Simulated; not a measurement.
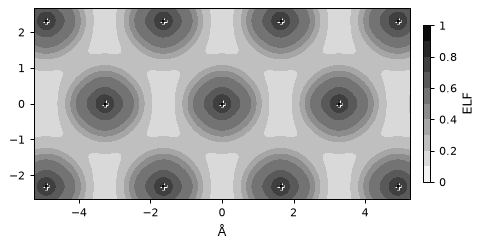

The ELF on a plane through atoms (crosses mark nuclei in the plane).

These are results of DFT r2SCAN, scalar-relativistic, plane waves, PAW, not measurements.

Candidates:
A. Au, a = 3.28 Å, b = 3.28 Å, c = 3.28 Å, α = 90.00°, β = 90.00°, γ = 90.00°. Space group Im-3m; a cell that goes back to a database of computed crystals (as listed there, or changed since), not necessarily the ambient phase; computed without spin polarisation.
B. Ti, a = 4.66 Å, b = 4.66 Å, c = 2.88 Å, α = 90.00°, β = 90.00°, γ = 120.00°. Space group P6/mmm; a structure from a database of computed crystals, not necessarily the ambient phase; changed on purpose from its base cell (equal strain along all axes, cell held, atoms relaxed: +2.0 %); computed pressure about −6 GPa in this cell; computed without spin polarisation.

### Which system is this?

Candidate A: Au on the (110) plane of the conventional cell, which holds Au. Au–Au (2.84 Å): the ELF is about 0.20 at the midpoint (no localised pair shows between them).

Wall-clock times: r2SCAN cell relaxation, 40 s on one thread of Arm Neoverse V1; r2SCAN single point (3 atoms), 67 s on one thread of Intel Xeon at 2.5 GHz (Skylake/Cascade Lake). Each time covers all that its run computed. The hosts were shared, so the times are rough. The program was a development build.
